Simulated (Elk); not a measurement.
# K2Se (Fm-3m) in Elk: equation of state

Aim: energy against volume of K2Se in PBEsol, for its equilibrium volume and stiffness.

All numbers are computed with Elk 11.2.3 (patched build); they aren't measurements. Logs are shortened: lines on timing, memory, paths and dates and some standing lists are left out, and cuts for length are marked.

### 1 The crystal as given

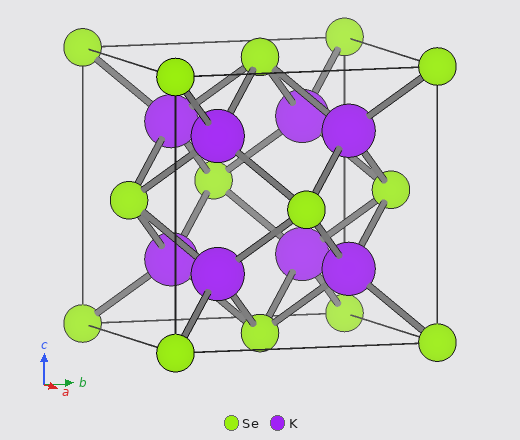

The structure, seen slightly off an axis (selenium green, potassium purple).

### 2 Equation of state, PBEsol, 35.43 Å³/atom (volume scaled by 0.94)

Contents of elk.in:

```
tasks
  0

xctype
  22

rgkmax
  10.0

gmaxvr
  20.0

lmaxapw
  10

lmaxo
  8

nrmtscf
  1.5

nxlo
  2

lorbcnd
  .true.

nempty
  8

epspot
  1e-06

epsengy
  1e-05

maxscl
  120

stype
  3

swidth
  0.001837466

tforce
  .true.

sppath
  './'

avec
  0.00000000000 7.10471163126 7.10471163126
  7.10471163126 0.00000000000 7.10471163126
  7.10471163126 7.10471163126 0.00000000000

atoms
  2
  'Se.in'
  1
  0.0000000000 0.0000000000 0.0000000000   0.000 0.000 0.000
  'K.in'
  2
  0.7500000000 0.7500000000 0.7500000000   0.000 0.000 0.000
  0.2500000000 0.2500000000 0.2500000000   0.000 0.000 0.000

ngridk
  6 6 6
```

Contents of Se.in:

```
 'Se'                                       : spsymb
 'selenium'                                 : spname
  -34.0000                                  : spzn
   143935.2749                              : spmass
  0.342997E-06    2.4000    37.1314    500    : rminsp, rmt, rmaxsp, nrmt
  12                                        : nstsp
   1   0   1   2.00000  T                   : nsp, lsp, ksp, occsp, spcore
   2   0   1   2.00000  T
   2   1   1   2.00000  T
   2   1   2   4.00000  T
   3   0   1   2.00000  T
   3   1   1   2.00000  T
   3   1   2   4.00000  T
   3   2   2   4.00000  F
   3   2   3   6.00000  F
   4   0   1   2.00000  F
   4   1   1   2.00000  F
   4   1   2   2.00000  F
   1                                        : apword
    0.1500   0  F                           : apwe0, apwdm, apwve
   0                                        : nlx
   5                                        : nlorb
   0   2                                    : lorbl, lorbord
    0.1500   0  F                           : lorbe0, lorbdm, lorbve
    0.1500   1  F
   1   2                                    : lorbl, lorbord
    0.1500   0  F                           : lorbe0, lorbdm, lorbve
    0.1500   1  F
   2   2                                    : lorbl, lorbord
    0.1500   0  F                           : lorbe0, lorbdm, lorbve
    0.1500   1  F
   2   2                                    : lorbl, lorbord
    0.1500   0  F                           : lorbe0, lorbdm, lorbve
   -1.9444   0  T
   0   2                                    : lorbl, lorbord
    0.1500   0  F                           : lorbe0, lorbdm, lorbve
   -0.6402   0  T
```

Contents of K.in:

```
 'K'                                        : spsymb
 'potassium'                                : spname
  -19.0000                                  : spzn
   71271.84090                              : spmass
  0.458831E-06    2.4000    60.4167    500    : rminsp, rmt, rmaxsp, nrmt
   8                                        : nstsp
   1   0   1   2.00000  T                   : nsp, lsp, ksp, occsp, spcore
   2   0   1   2.00000  T
   2   1   1   2.00000  T
   2   1   2   4.00000  T
   3   0   1   2.00000  F
   3   1   1   2.00000  F
   3   1   2   4.00000  F
   4   0   1   1.00000  F
   1                                        : apword
    0.1500   0  F                           : apwe0, apwdm, apwve
   0                                        : nlx
  5    : nlorb
   0   2                                    : lorbl, lorbord
    0.1500   0  F                           : lorbe0, lorbdm, lorbve
    0.1500   1  F
   1   2                                    : lorbl, lorbord
    0.1500   0  F                           : lorbe0, lorbdm, lorbve
    0.1500   1  F
   0   2                                    : lorbl, lorbord
    0.1500   0  F                           : lorbe0, lorbdm, lorbve
   -1.2928   0  T
   1   2                                    : lorbl, lorbord
    0.1500   0  F                           : lorbe0, lorbdm, lorbve
   -0.6889   0  T
   2   2
    0.3000   0  F
    0.3000   1  F
```

Potentials or basis: APW+lo converged.

Launch:

```
$ OMP_NUM_THREADS=8 elk
```

INFO.OUT:

```text
┌─────────────────────────┐
│ Elk code version 11.2.3 │
└─────────────────────────┘

All units are atomic (Hartree, Bohr, etc.)

┌─────────────────────────────────────────────────┐
│ Ground-state run starting from atomic densities │
└─────────────────────────────────────────────────┘

Lattice vectors :
   0.000000000       7.104711631       7.104711631
   7.104711631       0.000000000       7.104711631
   7.104711631       7.104711631       0.000000000

Reciprocal lattice vectors :
 -0.4421844005      0.4421844005      0.4421844005
  0.4421844005     -0.4421844005      0.4421844005
  0.4421844005      0.4421844005     -0.4421844005

Unit cell volume      :    717.2480259
Brillouin zone volume :   0.3458360351

Muffin-tin inner radius fraction :   0.1000000000E-01

Nuclei treated as point charges

Species : 1 (Se)
 parameters loaded from : Se.in
 name : selenium
 nuclear charge    :   -34.00000000
 electronic charge :    34.00000000
 atomic mass :    143935.2749
 muffin-tin radius :    2.400000000
 number of radial points in muffin-tin :    749
 inner part over the whole radius :   0.9801999982E-02
 number on inner part of muffin-tin    :    535
 approximate nuclear radius :   0.7785908700E-04
 number of mesh points to nuclear radius :    271
 atomic positions (lattice), magnetic fields (Cartesian) :
  1 :   0.00000000  0.00000000  0.00000000    0.00000000  0.00000000  0.00000000

Species : 2 (K)
 parameters loaded from : K.in
 name : potassium
 nuclear charge    :   -19.00000000
 electronic charge :    19.00000000
 atomic mass :    71271.84090
 muffin-tin radius :    2.400000000
 number of radial points in muffin-tin :    749
 inner part over the whole radius :   0.9995722189E-02
 number on inner part of muffin-tin    :    532
 approximate nuclear radius :   0.6514746337E-04
 number of mesh points to nuclear radius :    254
 atomic positions (lattice), magnetic fields (Cartesian) :
  1 :  -0.25000000 -0.25000000 -0.25000000    0.00000000  0.00000000  0.00000000
  2 :   0.25000000  0.25000000  0.25000000    0.00000000  0.00000000  0.00000000

Total number of atoms per unit cell :    3
Total muffin-tin volume :    173.7175074
 ratio of muffin-tin to unit cell volume :   0.2422000495

Spin treatment :
 spin-unpolarised

Number of Bravais lattice symmetries :   48
Number of crystal symmetries         :   48
Crystal has inversion symmetry
Real symmetric eigensolver will be used

k-point grid :      6     6     6
k-point offset :    0.000000000       0.000000000       0.000000000
k-point set is reduced with full crystal symmetry group
Total number of k-points :       16

Muffin-tin radius times maximum |G+k| :    10.00000000
 using average radius
Maximum |G+k| for APW functions       :    4.166666667
Maximum (1/2)|G+k|²                   :    8.680555556
Maximum |G| for potential and density :    20.00000000
Constant for pseudocharge density :   12
 order of it for each species :   19  19
 order of it for pair densities of each species (exact exchange by exxq0 0: 21) :   19  19
Radial integration step length :    1

G-vector grid sizes :     64    64    64
Number of G-vectors :    96905

Maximum angular momentum used for
 APW functions            :   10
 outer part of muffin-tin :    8
 inner part of muffin-tin :    2

Total nuclear charge    :   -72.00000000
Total core charge       :    38.00000000
Total valence charge    :    34.00000000
Total excess charge     :    0.000000000
Total electronic charge :    72.00000000

Effective Wigner radius, rₛ :    1.334799654

Number of empty states         :     24
Total number of valence states :     42
Total number of core states    :     38

Conduction state local-orbitals added automatically
Third-order local-orbitals added for an l without core states : F
Total number of local-orbitals :    332

Exchange-correlation functional :     22     0     0
 PBEsol, Phys. Rev. Lett. 100, 136406 (2008)
 gradient requirement :    1
 generalised gradient approximation (GGA)

Smearing type :    3
[... 16 lines left out ...]

Energies :
 Fermi                       :    -0.46462447088484E-01
 sum of occupied eigenvalues :     -2110.6858518341
 electron kinetic            :      3697.6624317710
 core electron kinetic       :      3418.7168144212
 Coulomb                     :     -7177.7760452103
 Coulomb potential           :     -5598.3260205421
 nuclear-nuclear             :     -403.58290595967
 electron-nuclear            :     -7956.1113211213
 Madelung                    :     -4378.6130349393
 xc potential                :     -210.02226306301
 exchange                    :     -148.15710319764
 correlation                 :     -3.6565970341575
 electron entropic           :    -0.45854561303461E-11
 total energy                :     -3631.9273136711

Density of states at Fermi energy :   0.5443237857E-07
 (states/Hartree/unit cell)

Estimated indirect band gap :   0.1228047932
 from k-point 13 to k-point 1
[... 31 lines left out ...]
 Madelung                    :     -4378.5502955229
 xc potential                :     -209.48229585575
 exchange                    :     -148.15395693383
 correlation                 :     -3.6565526075644
 electron entropic           :    -0.45853254104893E-11
 total energy                :     -3632.2669295905

Density of states at Fermi energy :   0.5443493152E-07
 (states/Hartree/unit cell)

Estimated indirect band gap :   0.1219420292
 from k-point 13 to k-point 1
Estimated direct band gap   :   0.1284044308
 at k-point 1

Charges :
 core                        :    38.00000000
 valence                     :    34.00000000
 interstitial                :    4.004662703
 muffin-tins (core leakage)
  species : 1 (Se)
   atom 1                    :    32.90318029     (  0.5773087570E-04)
  species : 2 (K)
   atom 1                    :    17.54607850     ( -0.6270207269E-06)
   atom 2                    :    17.54607850     ( -0.6270207269E-06)
 total in muffin-tins        :    67.99533730
 total calculated charge     :    71.99995374
 total charge                :    72.00000000
 error                       :   0.4625750270E-04

RMS change in Kohn-Sham potential (target) :   0.2458892872     (  0.1000000000E-05)
Absolute change in total energy (target)   :   0.3396159194     (  0.1000000000E-04)

[... 13 loops left out; their totals and residuals stand in TOTENERGY.OUT and RMSDVS.OUT ...]

┌──────────────────┐
│ Loop number : 16 │
└──────────────────┘

Energies :
 Fermi                       :     0.90187441993962E-01
 sum of occupied eigenvalues :     -2102.6488981688
 electron kinetic            :      3697.1656038527
 core electron kinetic       :      3418.6144437260
 Coulomb                     :     -7176.8358089527
 Coulomb potential           :     -5601.1208967662
 nuclear-nuclear             :     -403.58290595967
 electron-nuclear            :     -7951.2108995751
 Madelung                    :     -4376.2753605696
 xc potential                :     -198.69360525532
 exchange                    :     -148.03933339140
 correlation                 :     -3.6555985068118
 electron entropic           :    -0.52679149316185E-11
 total energy                :     -3631.3651369982

Density of states at Fermi energy :   0.6351652782E-07
 (states/Hartree/unit cell)

Estimated indirect band gap :   0.8033848094E-01
 from k-point 13 to k-point 1
Estimated direct band gap   :   0.8742738293E-01
 at k-point 1

Charges :
 core                        :    38.00000000
 valence                     :    34.00000000
 interstitial                :    4.272587989
 muffin-tins (core leakage)
  species : 1 (Se)
   atom 1                    :    32.51171525     (  0.5777834086E-04)
  species : 2 (K)
   atom 1                    :    17.60784838     ( -0.6274956288E-06)
   atom 2                    :    17.60784838     ( -0.6274956288E-06)
 total in muffin-tins        :    67.72741201
 total calculated charge     :    71.99995179
 total charge                :    72.00000000
 error                       :   0.4820538652E-04

RMS change in Kohn-Sham potential (target) :   0.5236174455E-07 (  0.1000000000E-05)
Absolute change in total energy (target)   :   0.5206833521E-05 (  0.1000000000E-04)

Convergence targets achieved

┌──────────────────┐
│ Loop number : 17 │
└──────────────────┘

Energies :
 Fermi                       :     0.90187404815713E-01
 sum of occupied eigenvalues :     -2102.6488986124
 electron kinetic            :      3697.1656045211
 core electron kinetic       :      3418.6144445420
 Coulomb                     :     -7176.8358102144
 Coulomb potential           :     -5601.1208984010
 nuclear-nuclear             :     -403.58290595967
 electron-nuclear            :     -7951.2109004870
 Madelung                    :     -4376.2753610138
 xc potential                :     -198.69360473247
 exchange                    :     -148.03933338498
 correlation                 :     -3.6555985055002
 electron entropic           :    -0.52679123370377E-11
 total energy                :     -3631.3651375838

Density of states at Fermi energy :   0.6351650749E-07
 (states/Hartree/unit cell)

Estimated indirect band gap :   0.8033848987E-01
 from k-point 13 to k-point 1
Estimated direct band gap   :   0.8742739156E-01
 at k-point 1

Charges :
 core                        :    38.00000000
 valence                     :    34.00000000
 interstitial                :    4.272587990
 muffin-tins (core leakage)
  species : 1 (Se)
   atom 1                    :    32.51171529     (  0.5777834562E-04)
  species : 2 (K)
   atom 1                    :    17.60784836     ( -0.6274954920E-06)
   atom 2                    :    17.60784836     ( -0.6274954920E-06)
 total in muffin-tins        :    67.72741201
 total calculated charge     :    71.99995179
 total charge                :    72.00000000
 error                       :   0.4820539064E-04

┌──────────────────────────────┐
│ Self-consistent loop stopped │
└──────────────────────────────┘

Wrote STATE.OUT

Warning : forces can be off the total's slope at a low rgkmax or by a GGA

Forces :
 species :    1 (Se)
  atom :    1
   Hellmann-Feynman          :     0.00000000    0.00000000   -0.00000000
   IBS                       :    -0.00000000   -0.00000000    0.00000000
   total force               :    -0.00000000   -0.00000000    0.00000000
   total magnitude           :     0.00000000
 species :    2 (K)
  atom :    1
   Hellmann-Feynman          :     0.00000000   -0.00000000   -0.00000000
   IBS                       :    -0.00000000    0.00000000    0.00000000
   total force               :    -0.00000000   -0.00000000    0.00000000
   total magnitude           :     0.00000000
  atom :    2
   Hellmann-Feynman          :    -0.00000000    0.00000000    0.00000000
   IBS                       :     0.00000000   -0.00000000   -0.00000000
   total force               :     0.00000000    0.00000000   -0.00000000
   total magnitude           :     0.00000000
```

Run time: 28 s. Hardware: 8 threads of Intel Xeon 6975P-C (Granite Rapids), shared host; peak memory 0.98 GiB.

Results:

* Free energy: -98814.4794 eV
* Band gap on the k mesh: 2.19 eV, indirect (least direct gap 2.38 eV)

### 3 Equation of state, PBEsol, 36.18 Å³/atom (volume scaled by 0.96)

elk.in: that of step 2 with these lines changed.

```diff
@@ -52,5 +52,5 @@
 avec
-  0.00000000000 7.10471163126 7.10471163126
-  7.10471163126 0.00000000000 7.10471163126
-  7.10471163126 7.10471163126 0.00000000000
+  0.00000000000 7.15474646015 7.15474646015
+  7.15474646015 0.00000000000 7.15474646015
+  7.15474646015 7.15474646015 0.00000000000
```

Se.in is that of step 2.

K.in is that of step 2.

Potentials or basis: APW+lo converged.

Launch:

```
$ OMP_NUM_THREADS=8 elk
```

Run time: 30 s. Hardware: 8 threads of Intel Xeon 6975P-C (Granite Rapids), shared host; peak memory 1.1 GiB.

Results (log left out):

```
Free energy            : -98814.4861 eV
Band gap on the k mesh : 2.14 eV, indirect (least direct gap 2.31 eV)
```

### 4 Equation of state, PBEsol, 36.94 Å³/atom (volume scaled by 0.98)

elk.in: that of step 3 with these lines changed.

```diff
@@ -52,5 +52,5 @@
 avec
-  0.00000000000 7.15474646015 7.15474646015
-  7.15474646015 0.00000000000 7.15474646015
-  7.15474646015 7.15474646015 0.00000000000
+  0.00000000000 7.20409109851 7.20409109851
+  7.20409109851 0.00000000000 7.20409109851
+  7.20409109851 7.20409109851 0.00000000000
```

Se.in is that of step 3.

K.in is that of step 3.

Launch:

```
$ OMP_NUM_THREADS=8 elk
```

Run time: 30 s. Hardware: 8 threads of Intel Xeon 6975P-C (Granite Rapids), shared host; peak memory 1.1 GiB.

Results (log left out):

```
Free energy            : -98814.4873 eV
Band gap on the k mesh : 2.10 eV, indirect (least direct gap 2.25 eV)
```

### 5 Equation of state, PBEsol, 37.69 Å³/atom

elk.in: that of step 4 with these lines changed.

```diff
@@ -52,5 +52,5 @@
 avec
-  0.00000000000 7.20409109851 7.20409109851
-  7.20409109851 0.00000000000 7.20409109851
-  7.20409109851 7.20409109851 0.00000000000
+  0.00000000000 7.25276886631 7.25276886631
+  7.25276886631 0.00000000000 7.25276886631
+  7.25276886631 7.25276886631 0.00000000000
```

Se.in is that of step 4.

K.in is that of step 4.

Launch:

```
$ OMP_NUM_THREADS=8 elk
```

Wall time 30 s (8 threads of Intel Xeon 6975P-C (Granite Rapids), shared host); peak memory 1.1 GiB.

It converged, with:

```yaml
Free_energy: -98814.4837 eV
Band_gap_on_the_k_mesh: 2.06 eV, indirect (least direct gap 2.20 eV)
```

### 6 Equation of state, PBEsol, 38.44 Å³/atom (volume scaled by 1.02)

elk.in: that of step 5 with these lines changed.

```diff
@@ -52,5 +52,5 @@
 avec
-  0.00000000000 7.25276886631 7.25276886631
-  7.25276886631 0.00000000000 7.25276886631
-  7.25276886631 7.25276886631 0.00000000000
+  0.00000000000 7.30080184804 7.30080184804
+  7.30080184804 0.00000000000 7.30080184804
+  7.30080184804 7.30080184804 0.00000000000
```

Se.in is that of step 5.

K.in is that of step 5.

Potentials or basis: APW+lo converged.

Launch:

```
$ OMP_NUM_THREADS=8 elk
```

Wall time 31 s (8 threads of Intel Xeon 6975P-C (Granite Rapids), shared host); peak memory 1.1 GiB.

It converged, with:

* Free energy: -98814.4756 eV
* Band gap on the k mesh: 2.02 eV, indirect (least direct gap 2.14 eV)

### 7 Equation of state, PBEsol, 39.20 Å³/atom (volume scaled by 1.04)

elk.in: that of step 6 with these lines changed.

```diff
@@ -52,5 +52,5 @@
 avec
-  0.00000000000 7.30080184804 7.30080184804
-  7.30080184804 0.00000000000 7.30080184804
-  7.30080184804 7.30080184804 0.00000000000
+  0.00000000000 7.34821098071 7.34821098071
+  7.34821098071 0.00000000000 7.34821098071
+  7.34821098071 7.34821098071 0.00000000000
```

Se.in is that of step 6.

K.in is that of step 6.

Launch:

```
$ OMP_NUM_THREADS=8 elk
```

Run time: 30 s. Hardware: 8 threads of Intel Xeon 6975P-C (Granite Rapids), shared host; peak memory 1.1 GiB.

The run converged. Its results:

```
Free energy            : -98814.4637 eV
Band gap on the k mesh : 1.98 eV, indirect (least direct gap 2.09 eV)
```

### 8 Equation of state, PBEsol, 39.95 Å³/atom (volume scaled by 1.06)

elk.in: that of step 7 with these lines changed.

```diff
@@ -52,5 +52,5 @@
 avec
-  0.00000000000 7.34821098071 7.34821098071
-  7.34821098071 0.00000000000 7.34821098071
-  7.34821098071 7.34821098071 0.00000000000
+  0.00000000000 7.39501613424 7.39501613424
+  7.39501613424 0.00000000000 7.39501613424
+  7.39501613424 7.39501613424 0.00000000000
```

Se.in is that of step 7.

K.in is that of step 7.

Launch:

```
$ OMP_NUM_THREADS=8 elk
```

Run time: 31 s. Hardware: 8 threads of Intel Xeon 6975P-C (Granite Rapids), shared host; peak memory 1.2 GiB.

It converged, with:

```
Free energy            : -98814.4482 eV
Band gap on the k mesh : 1.94 eV, indirect (least direct gap 2.03 eV)
```

### 9 Equation of state, PBEsol

Potentials or basis: APW+lo converged.

This step only gathers the single runs of the series.

Results:

```yaml
Equilibrium_volume: 36.74 Å³/atom
Bulk_modulus: 17.4 GPa
Pressure_derivative_of_the_bulk_modulus: 4.4
```

Energy against volume, from the lowest point:
| volume (Å³/atom) | energy (meV/atom) |
| --- | --- |
| 35.428 | 2.66 |
| 36.182 | 0.42 |
| 36.936 | 0.00 |
| 37.690 | 1.22 |
| 38.444 | 3.90 |
| 39.197 | 7.87 |
| 39.951 | 13.04 |

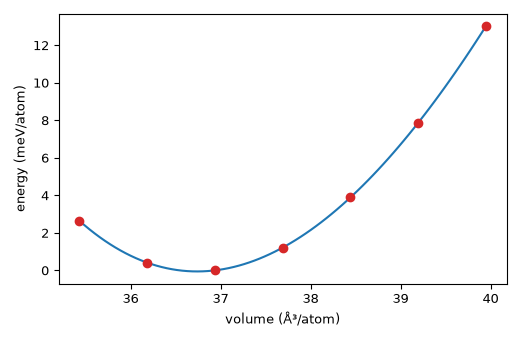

The points and the Birch-Murnaghan fit.
